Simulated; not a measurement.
# HfS2: a closer look at a trial structure, part 2 of 3

The task, for HfS2: see whether it has a gap, which orbitals make up the states near it and how charge is shared, tighten the relaxation, test it by its phonons and locate the band edges and the effective masses.

DFT PBE, scalar-relativistic, plane waves, PAW. Earlier steps stand in the parts before.

### 3 A stricter relaxation, on the response runs' mesh and smearing

input.yaml

```yaml
crystal:
  lattice:
    - [3.6513042464, 0.0, 0.0]
    - [-1.8256521232, 3.1621222344, 0.0]
    - [0.0, 0.0, 30.4048264]
  atoms:
    - { symbol: Hf, position: [0.0, 0.0, 0.2960056368] }
    - { symbol: S, position: [0.6666666667, 0.3333333333, 0.2484010034] }
    - { symbol: S, position: [0.3333333333, 0.6666666667, 0.3436102702] }
  periodic: [true, true, false]
basis:
  ecutwfc: 420
kpoints:
  mp_grid: { grid: [12, 12, 1] }
hamiltonian:
  xc: pbe
scf:
  occupations: { method: fixed }
output:
  forces: true
  stress: true
  eigenvalues: true
  write_density: true
  write_potential: true
  elf: true
  volumetric_format: npy
relax:
  adjacent_minimum: "off"
  f_tol: 0.001
  max_steps: 60
  cell: { stress_2d_tol: 0.005 }
```

Run with:

```bash
$ dft run input.yaml --threads 1 --pin off --max-ram 2048MiB --backend cpu --events-out ev --progress --plain --runs-dir out
```

Output:

```text
Warning: RAYON_NUM_THREADS=1 ignored (pool sized by the plan → 1); use --threads N
Engine: dft, aarch64-unknown-linux-gnu
Pseudopotentials: kind: paw
Pseudopotential: Hf, paw, valence charge 26, recommended cutoff 420 eV (normal), Hf.paw
Pseudopotential: S, paw, valence charge 6, recommended cutoff 420 eV (normal), S.paw
Functional definition: PBE
  parameter kappa = 0.804
  parameter beta = 0.06672455060314922
  exchange = pbe_x(kappa = kappa, mu = beta*pi^2/3)
  correlation = pbe_c(beta = beta)
Crystal: 3 atoms, lattice volume = 351.050 Å³
Basis set: ecut = 420 eV, 6761 PW (Γ), exchange–correlation on 50×50×432 points (8 copies of the dense FFT grid, shifted against one another)
Bands: 23, of which v1, the nominal top of the filled ones, is band 19 counted from 1 (18 counted from 0)
Symmetry: 12 space group operations
Space group: P-3m1 (ITA 164), of the structure as read, at distance tolerance 7.1e-5 Å
k-points: 19 of 144
Non-local potential: Hf, projectors of the file, l = 0: 3, l = 1: 2, l = 2: 2, l = 3: 3
Non-local potential: S, projectors of the file, l = 0: 2, l = 1: 2, l = 2: 2
PAW form: soft (Blöchl's): semilocal exchange-correlation on the pseudo side does not see the compensation charge
PAW one-centre angular grid: Hf, 590 points (default); XC on 64 Gauss nodes
PAW one-centre angular grid: S, 110 points (default); XC on 64 Gauss nodes
Initial density: superposition of atomic densities (neutral atoms: chi_scale 0, normalization atom), corrected by the library's trained network
Initial wavefunctions: pseudopotential atomic-orbital guess
Functional: x = pbe(κ = 0.804, μ = 0.2195149727645171), c = pbe(β = 0.06672455060314922)
SCF iter   1: F=—  HF=-17530.203497 eV  |F-HF|=—  |Δ(HF+E_count)|=         —  Δρ=7.15e-4  dr2=2.15e-3  ethr=1.77e-3  ⟨swp⟩=7.2  Hψ=2370  notcnv=0  defer=35
preconditioner: auto → Resta (q_TF=auto, 1.883 Å⁻¹)  ε∞=1.9  [insulator: Δε(μ)=1.286 eV  Ē_g=11.678 eV  n_scr=18 (ndim 8)  ℏωp=10.9 eV  f_vac=0.788  ε∞_Penn≈1.9  vacuum switching on, ρ_ref=9.9e-3 e/Å³]
SCF iter   2: F=—  HF=-17530.204872 eV  |F-HF|=—  |Δ(HF+E_count)|=   1.37e-3  Δρ=3.81e-4  dr2=3.89e-4  ethr=5.66e-6  ⟨swp⟩=4.1  Hψ=1531  notcnv=0  defer=37
SCF iter   3: F=—  HF=-17530.205415 eV  |F-HF|=—  |Δ(HF+E_count)|=   5.43e-4  Δρ=1.42e-4  dr2=1.68e-4  ethr=1.02e-6  ⟨swp⟩=3.3  Hψ=941  notcnv=0  defer=37
SCF iter   4: F=—  HF=-17530.205535 eV  |F-HF|=—  |Δ(HF+E_count)|=   1.20e-4  Δρ=4.84e-5  dr2=9.74e-6  ethr=4.41e-7  ⟨swp⟩=2.7  Hψ=623  notcnv=0  defer=37
SCF iter   5: F=—  HF=-17530.205641 eV  |F-HF|=—  |Δ(HF+E_count)|=   1.06e-4  Δρ=1.81e-5  dr2=1.26e-6  ethr=2.56e-8  ⟨swp⟩=3.3  Hψ=1073  notcnv=0  defer=37
SCF iter   6: F=—  HF=-17530.205640 eV  |F-HF|=—  |Δ(HF+E_count)|=   3.13e-7  Δρ=7.52e-6  dr2=1.63e-7  ethr=3.33e-9  ⟨swp⟩=2.9  Hψ=991  notcnv=0  defer=37
SCF iter   7: F=-17530.205641 eV  HF=-17530.205641 eV  |F-HF|=3.11e-8  |Δ(HF+E_count)|=   2.01e-7  Δρ=1.42e-6  dr2=5.76e-9  ethr=2.63e-10  ⟨swp⟩=25.8  Hψ=5581  notcnv=0
SCF 1 converged in 7 iterations: F = -17530.205641 eV  dr2 = 5.76e-9
relax step   1: F+E_penalty+E_count = -17530.20564069 eV  Δ(F+E_penalty+E_count) = +0.000e0 eV  max|allowed force component| = 9.445e-3 eV/Å  Δτ_max = 0.0000 Å  P = -0.017 N/m  Ω = 351.050 Å³  fix = [c, alpha, beta]  reactions: c -0.000 N/m  (7 SCF iters, dr2 threshold 1.00e-7 eV, accepted)
Crystal: 3 atoms, lattice volume = 351.151 Å³
Initial density: handed on by an earlier stage of this run
Initial wavefunctions: those handed on with the density
iter 1 solved again at ethr=6.38e-8 eV; its pass at ethr=3.10e-3 eV (dr2=2.43e-5 eV) is discarded
SCF iter   1: F=—  HF=-17530.205552 eV  |F-HF|=—  |Δ(HF+E_count)|=         —  Δρ=4.94e-5  dr2=2.72e-5  ethr=6.38e-8  ⟨swp⟩=3.3  Hψ=1897  notcnv=0  defer=16
preconditioner: auto → Resta (q_TF=auto, 1.883 Å⁻¹)  ε∞=1.9  [insulator: Δε(μ)=1.309 eV  Ē_g=11.675 eV  n_scr=18 (ndim 8)  ℏωp=10.9 eV  f_vac=0.788  ε∞_Penn≈1.9  vacuum switching on, ρ_ref=9.9e-3 e/Å³]
SCF iter   2: F=—  HF=-17530.205552 eV  |F-HF|=—  |Δ(HF+E_count)|=   6.21e-7  Δρ=2.58e-5  dr2=5.69e-6  ethr=6.38e-8  ⟨swp⟩=2.8  Hψ=661  notcnv=0
SCF iter   3: F=—  HF=-17530.205550 eV  |F-HF|=—  |Δ(HF+E_count)|=   2.25e-6  Δρ=1.17e-5  dr2=5.23e-7  ethr=1.50e-8  ⟨swp⟩=3.1  Hψ=817  notcnv=0  defer=16
SCF iter   4: F=—  HF=-17530.205633 eV  |F-HF|=—  |Δ(HF+E_count)|=   8.23e-5  Δρ=3.01e-6  dr2=3.06e-8  ethr=1.38e-9  ⟨swp⟩=3.3  Hψ=980  notcnv=0  defer=20
SCF iter   5: F=-17530.205633 eV  HF=-17530.205633 eV  |F-HF|=1.49e-10  |Δ(HF+E_count)|=   2.64e-9  Δρ=1.08e-6  dr2=3.08e-9  ethr=1.47e-11  ⟨swp⟩=17.7  Hψ=5270  notcnv=0
SCF 2 converged in 5 iterations: F = -17530.205633 eV  dr2 = 3.08e-9
relax step   2: F+E_penalty+E_count = -17530.20563253 eV  Δ(F+E_penalty+E_count) = +8.156e-6 eV  max|allowed force component| = 1.219e-2 eV/Å  Δτ_max = 0.0021 Å  P = +0.020 N/m  Ω = 351.151 Å³  energy of the carried Pulay correction = -2.717e-6 eV  fix = [c, alpha, beta]  (5 SCF iters, dr2 threshold 5.58e-9 eV, rejected (line search))
Crystal: 3 atoms, lattice volume = 351.090 Å³
iter 1 solved again at ethr=2.01e-8 eV; its pass at ethr=3.10e-3 eV (dr2=7.64e-6 eV) is discarded
SCF iter   1: F=—  HF=-17530.205570 eV  |F-HF|=—  |Δ(HF+E_count)|=         —  Δρ=2.77e-5  dr2=8.58e-6  ethr=2.01e-8  ⟨swp⟩=3.7  Hψ=2061  notcnv=0
preconditioner: auto → Resta (q_TF=auto, 1.883 Å⁻¹)  ε∞=1.9  [insulator: Δε(μ)=1.308 eV  Ē_g=11.675 eV  n_scr=18 (ndim 8)  ℏωp=10.9 eV  f_vac=0.788  ε∞_Penn≈1.9  vacuum switching on, ρ_ref=9.9e-3 e/Å³]
SCF iter   2: F=—  HF=-17530.205566 eV  |F-HF|=—  |Δ(HF+E_count)|=   3.92e-6  Δρ=1.44e-5  dr2=1.78e-6  ethr=2.01e-8  ⟨swp⟩=2.5  Hψ=598  notcnv=0
SCF iter   3: F=—  HF=-17530.205647 eV  |F-HF|=—  |Δ(HF+E_count)|=   8.18e-5  Δρ=6.42e-6  dr2=1.54e-7  ethr=4.68e-9  ⟨swp⟩=3.1  Hψ=746  notcnv=0  defer=3
SCF iter   4: F=—  HF=-17530.205647 eV  |F-HF|=—  |Δ(HF+E_count)|=   2.95e-8  Δρ=1.58e-6  dr2=7.63e-9  ethr=4.06e-10  ⟨swp⟩=3.5  Hψ=1001  notcnv=0  defer=3
SCF iter   5: F=—  HF=-17530.205647 eV  |F-HF|=—  |Δ(HF+E_count)|=  2.44e-10  Δρ=4.68e-7  dr2=5.66e-10  ethr=2.01e-11  ⟨swp⟩=2.9  Hψ=973  notcnv=0  defer=3
SCF iter   6: F=—  HF=-17530.205647 eV  |F-HF|=—  |Δ(HF+E_count)|=  1.02e-10  Δρ=1.10e-7  dr2=3.84e-11  ethr=1.49e-12  ⟨swp⟩=2.9  Hψ=973  notcnv=0  defer=3
SCF iter   7: F=—  HF=-17530.205647 eV  |F-HF|=—  |Δ(HF+E_count)|=  3.64e-11  Δρ=2.89e-8  dr2=3.06e-12  ethr=1.01e-13 (applied; sched 1.00e-12)  ⟨swp⟩=3.1  Hψ=1063  notcnv=0  defer=3
SCF iter   8: F=-17530.205647 eV  HF=-17530.205647 eV  |F-HF|=3.27e-11  |Δ(HF+E_count)|=  3.64e-12  Δρ=7.00e-9  dr2=1.20e-13  ethr=1.00e-12  ⟨swp⟩=9.6  Hψ=3603  notcnv=0
SCF 3 converged in 8 iterations: F = -17530.205647 eV  dr2 = 1.20e-13
relax step   3: F+E_penalty+E_count = -17530.20564747 eV  Δ(F+E_penalty+E_count) = -6.777e-6 eV  max|allowed force component| = 1.738e-5 eV/Å  Δτ_max = 0.0009 Å  P = -0.000 N/m  Ω = 351.090 Å³  energy of the carried Pulay correction = -1.078e-6 eV  fix = [c, alpha, beta]  reactions: c -0.000 N/m  (8 SCF iters, accepted)
Initial wavefunctions: pseudopotential atomic-orbital guess (no wavefunctions were taken with the density)
iter 1 solved again at ethr=1.03e-7 eV; its pass at ethr=3.10e-3 eV (dr2=3.92e-5 eV) is discarded
SCF iter   1: F=—  HF=-17530.205575 eV  |F-HF|=—  |Δ(HF+E_count)|=         —  Δρ=6.40e-7  dr2=1.39e-9  ethr=1.03e-7  ⟨swp⟩=6.0  Hψ=4567  notcnv=0  defer=37
eigensolver tolerance schedule: the retry pair's looser diagonalisation over-reported the residual by 28151.19 of it (diagonalisation noise at 15.07 of the residual, at the tolerance the schedule requests for it); recorded, not acted on — ethr = c·dr2/N_el stays at c = 1.0e-1
preconditioner: auto → Resta (q_TF=auto, 1.883 Å⁻¹)  ε∞=1.9  [insulator: Δε(μ)=1.307 eV  Ē_g=11.675 eV  n_scr=18 (ndim 8)  ℏωp=10.9 eV  f_vac=0.788  ε∞_Penn≈1.9  vacuum switching on, ρ_ref=9.9e-3 e/Å³]
SCF iter   2: F=—  HF=-17530.205648 eV  |F-HF|=—  |Δ(HF+E_count)|=   7.30e-5  Δρ=4.70e-7  dr2=2.13e-9  ethr=3.67e-12  ⟨swp⟩=6.9  Hψ=2053  notcnv=0  defer=37
SCF iter   3: F=—  HF=-17530.205648 eV  |F-HF|=—  |Δ(HF+E_count)|=   5.20e-8  Δρ=2.60e-7  dr2=2.75e-10  ethr=3.67e-12  ⟨swp⟩=2.1  Hψ=555  notcnv=0  defer=37
SCF iter   4: F=—  HF=-17530.205648 eV  |F-HF|=—  |Δ(HF+E_count)|=   2.92e-8  Δρ=1.96e-7  dr2=1.55e-10  ethr=7.24e-13 (applied; sched 1.00e-12)  ⟨swp⟩=2.1  Hψ=570  notcnv=0  defer=37
SCF iter   5: F=—  HF=-17530.205648 eV  |F-HF|=—  |Δ(HF+E_count)|=   7.24e-8  Δρ=1.07e-7  dr2=3.15e-11  ethr=4.07e-13 (applied; sched 1.00e-12)  ⟨swp⟩=2.4  Hψ=626  notcnv=0  defer=37
SCF iter   6: F=—  HF=-17530.205648 eV  |F-HF|=—  |Δ(HF+E_count)|=   2.12e-8  Δρ=5.33e-8  dr2=1.16e-11  ethr=8.30e-14 (applied; sched 1.00e-12)  ⟨swp⟩=2.9  Hψ=770  notcnv=0  defer=37
SCF iter   7: F=—  HF=-17530.205648 eV  |F-HF|=—  |Δ(HF+E_count)|=  2.98e-10  Δρ=3.85e-8  dr2=5.37e-12  ethr=3.05e-14 (applied; sched 1.00e-12)  ⟨swp⟩=1.8  Hψ=601  notcnv=0  defer=37
SCF iter   8: F=—  HF=-17530.205648 eV  |F-HF|=—  |Δ(HF+E_count)|=  5.53e-10  Δρ=1.50e-8  dr2=5.87e-13  ethr=1.41e-14 (applied; sched 1.00e-12)  ⟨swp⟩=2.7  Hψ=682  notcnv=0  defer=37
SCF iter   9: F=—  HF=-17530.205648 eV  |F-HF|=—  |Δ(HF+E_count)|=    0.00e0  Δρ=1.04e-8  dr2=3.85e-13  ethr=1.55e-15 (applied; sched 1.00e-12)  ⟨swp⟩=2.0  Hψ=651  notcnv=0  defer=38
SCF iter  10: F=-17530.205648 eV  HF=-17530.205648 eV  |F-HF|=2.55e-11  |Δ(HF+E_count)|=  3.64e-12  Δρ=2.32e-10  dr2=3.97e-16  ethr=1.00e-12  ⟨swp⟩=16.1  Hψ=3357  notcnv=0
SCF 4 converged in 10 iterations: F = -17530.205648 eV  dr2 = 3.97e-16
relax step   4: F+E_penalty+E_count = -17530.20564835 eV  Δ(F+E_penalty+E_count) = -8.810e-7 eV  max|allowed force component| = 1.786e-5 eV/Å  Δτ_max = 0.0000 Å  P = -0.000 N/m  Ω = 351.090 Å³  fix = [c, alpha, beta]  reactions: c -0.000 N/m  stress off target by 3.10e-4 N/m on what of the cell is left free  SCF on the basis re-selected at this cell (its energy is not comparable with the rows above)  (10 SCF iters)
basis re-selected at this cell: Δ(F+E_penalty+E_count) = -8.810e-7 eV, ΔP = +0.000 N/m vs the last step (what re-selecting the basis moved, of the pressure what is left beyond the Pulay correction that the steps carried, after the strain that the cell walked since its last selection, with what the two solves' SCF thresholds leave and, on support functions, any second-order correction that the steps lacked; it is no measure of the basis error at this ecutwfc). This SCF's stress stands 3.10e-4 N/m from its target on what of the cell is left free (relax.cell.stress_2d_tol is 5.00e-3 N/m) and its largest allowed force component is 1.79e-5 eV/Å (relax.f_tol is 1.00e-3 eV/Å): within both
SCF converged after 10 iterations
Free energy (F): -17530.205648 eV
Harris-Foulkes:  -17530.205648 eV  (|F-HF|=2.55e-11)
Internal energy: -17530.205648 eV  (E = F + TS)
E sigma→0 (E₀):  -17530.205648 eV
Fermi energy:    -6.405404 eV
--- Per-component energies (eV) ---
  E_band       = -791.463371
  E_kinetic    = 633.012666
  E_local      = -79992.044612  (includes V_loc(G=0)·N_el)
  E_nonlocal   = -1187.008556
  E_hartree    = 39389.501840
  E_xc         = -493.553970
  E_vxc        = -440.029205  (∫ρ·V_xc dr)
  E_paw        = -8127.196528  (= ΣΔE_a)
  E_vpaw       = 1415.602654  (= ΣTr[D̂ρ^β])
  E_aug_tail   = 0.000002  (compensation charges beyond the density's cutoff)
  E_ewald      = 32247.083508
  E_smearing   = -0.000000  (= −TS)
  E_closure    = 0.000000  (closes the sum)
  Σ components = -17530.205648   (vs F -17530.205648, Δ=0.00e0)
--- Forces (eV/Å), atoms counted from 1 ---
  atom   1  Hf     0.00000000     0.00000000     0.00000000
  atom   2  S      0.00000000    -0.00000000     0.00001786
  atom   3  S      0.00000000     0.00000000    -0.00001786
  max |Σ_I F_I| component: 3.39e-21 eV/Å
--- 2D stress c σ (N/m, compression-positive) ---
       -0.000310       0.000000       0.000000
        0.000000      -0.000310       0.000000
        0.000000       0.000000      -0.000000
  P = ½ c Tr σ = -0.0003 N/m
--- Band table (eV; the first three rows and the last of 19) ---
  k-point 0: bands = ["-68.3521", "-37.0247", "-36.9175", "-36.9175", "-19.1765", "-18.4707", "-18.3139", "-18.2925", "-18.2925", "-18.2865", "-18.2865", "-18.2733", "-17.6175", "-10.3967", "-9.0033", "-9.0033", "-7.2344", "-6.4054", "-6.4054", "-4.3320", "-4.3320", "-3.5873", "-1.0918"]
  k-point 1: bands = ["-68.3517", "-37.0223", "-36.9299", "-36.9203", "-19.1027", "-18.4640", "-18.3133", "-18.2917", "-18.2889", "-18.2867", "-18.2862", "-18.2748", "-17.6293", "-10.3100", "-9.1707", "-8.9614", "-7.0746", "-6.9033", "-6.6007", "-4.3041", "-4.0861", "-3.4300", "-1.1627"]
  k-point 2: bands = ["-68.3507", "-37.0159", "-36.9633", "-36.9279", "-18.9012", "-18.4443", "-18.3115", "-18.2899", "-18.2894", "-18.2871", "-18.2786", "-18.2679", "-17.6620", "-10.0791", "-9.4697", "-8.8579", "-7.8820", "-6.9755", "-6.8517", "-4.4519", "-3.5771", "-3.0723", "-1.5210"]
  k-point 18: bands = ["-68.3455", "-37.0423", "-37.0423", "-36.9850", "-18.3671", "-18.3671", "-18.3032", "-18.2977", "-18.2941", "-18.2941", "-18.2769", "-17.6669", "-17.6669", "-10.0903", "-9.7749", "-9.7749", "-8.2151", "-8.2151", "-8.1467", "-3.6212", "-2.7796", "-2.7796", "-0.5006"]
--- Relaxed structure (3 steps of the walk, 2 accepted, 1 SCFs on fresh bases) ---
  F+E_penalty+E_count = -17530.20564835 eV   max|allowed force component| = 1.786e-5 eV/Å   (the final SCF, on the basis selected at the relaxed cell)
  cell:  # Å, volume = 351.0900 Å³
    - [3.6515112257508937, 0.0, 5.93974202934788e-83]
    - [-1.8257556128754469, 3.1623014837043284, -1.607661781016137e-83]
    - [4.9460908506630344e-82, 1.3098081667981543e-82, 30.4048264]
  atoms:
    - { symbol: Hf, position: [9.443520807044965e-35, 1.82877982605164e-99, 0.2960056368] }
    - { symbol: S, position: [0.6666666666666666, 0.33333333333333337, 0.24843072466296912] }
    - { symbol: S, position: [0.33333333333333337, 0.6666666666666667, 0.3435805489370308] }
```

Run time: 1.8 min. Hardware: 1 thread of Arm Neoverse N1, shared host; peak memory 0.61 GiB.

Relaxation path:

```
step  energy from step 1 (eV/cell)  largest force component (eV/Å)  area (Å²)
   1                        0.0000                          0.0094     11.546
   2                        0.0000                          0.0122     11.549
   3                        0.0000                          0.0000     11.547
   4                        0.0000                          0.0000     11.547
```

Step 1 is the start. The plane-wave basis is chosen anew at step 4, where the geometry repeats and the energy can jump. Not accepted: step 2.

```csv
,before,after
a (Å),3.651,3.652
b (Å),3.651,3.652
γ (°),120.0,120.0
area (Å²/atom),3.85,3.85
thickness between outermost nuclei (Å),2.89,2.89
shortest distance (Å),2.557,2.557
layer group,p-3m1 (No. 72),p-3m1 (No. 72)
```

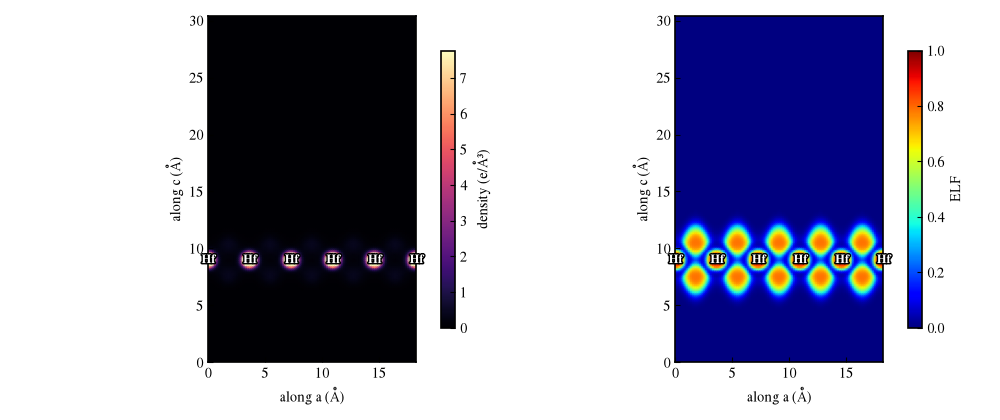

Density (left) and ELF (right) in a lattice plane of the grid's cell (edges 3.65 and 30.40 Å, at 0.000 of the third edge), which holds Hf. Only atoms in the plane are labelled; the density scale stops at 7.77 e/Å³. Both are smooth fields of the valence electrons: close to the nuclei they are not physical.

The highest ELF values outside the cores: 0.92 beside S, off the lines to its neighbours, 0.9 Å from S; 0.88 in the shell around S, 0.8 Å from S.

### 4 Changing settings: pseudopotentials.kind nc, ecutwfc left out

input.yaml

```yaml
crystal:
  lattice:
    - [3.6515112258, 0.0, 0.0]
    - [-1.8257556129, 3.1623014837, 0.0]
    - [0.0, 0.0, 30.4048264]
  atoms:
    - { symbol: Hf, position: [0.0, 0.0, 0.2960056368] }
    - { symbol: S, position: [0.6666666667, 0.3333333333, 0.2484307247] }
    - { symbol: S, position: [0.3333333333, 0.6666666667, 0.3435805489] }
  periodic: [true, true, false]
kpoints:
  mp_grid: { grid: [12, 12, 1] }
hamiltonian:
  xc: pbe
  pseudopotentials: { kind: nc }
scf:
  occupations: { method: fixed }
output:
  forces: true
  eigenvalues: true
  stress: true
```

Run with:

```bash
$ dft run input.yaml --threads 1 --pin off --max-ram 2048MiB --backend cpu --events-out ev --progress --plain --runs-dir out
```

Output, shortened:

```text
Warning: RAYON_NUM_THREADS=1 ignored (pool sized by the plan → 1); use --threads N
[...]
Pseudopotentials: kind: nc
Pseudopotential: Hf, nc, valence charge 26, recommended cutoff 1143 eV (normal), Hf.nc.paw
Pseudopotential: S, nc, valence charge 6, recommended cutoff 770 eV (normal), S.nc.paw (PseudoDojo's, or run here from an input of PseudoDojo's: the run reads no file of this project's for it)
[... 1 set-up line as earlier in the session ...]
[...]
Crystal: 3 atoms, lattice volume = 351.090 Å³
[...]
Fermi energy:    -6.405547 eV
[...]
--- Forces (eV/Å), atoms counted from 1 ---
  atom   1  Hf     0.00000000    -0.00000000     0.00000000
  atom   2  S     -0.00000000    -0.00000000    -0.00050558
  atom   3  S      0.00000000     0.00000000     0.00050558
[...]
--- 2D stress c σ (N/m, compression-positive) ---
        0.005104       0.000000       0.000000
       -0.000000       0.005104       0.000000
        0.000000       0.000000       0.000000
  P = ½ c Tr σ = 0.0051 N/m
--- Band table (eV; the first three rows and the last of 19) ---
[... band rows left out ...]
[...]
```

Wall time 2 min (1 thread of Arm Neoverse N1, shared host); peak memory 1.3 GiB.

| run | ending | energy change | gap (eV) | force (eV/Å) | cycles | time |
| --- | --- | --- | --- | --- | --- | --- |
| step 3 | converged | - | 1.31 | 0.00 | 30 | 1.8 min |
| variant | converged | not comparable | 1.31 | 0.00 | 9 | 2 min |

After a change of potentials the difference of the totals has no physical meaning; pressure, gap, moments and forces, where computed, barely move.

[end of part 2 of 3]
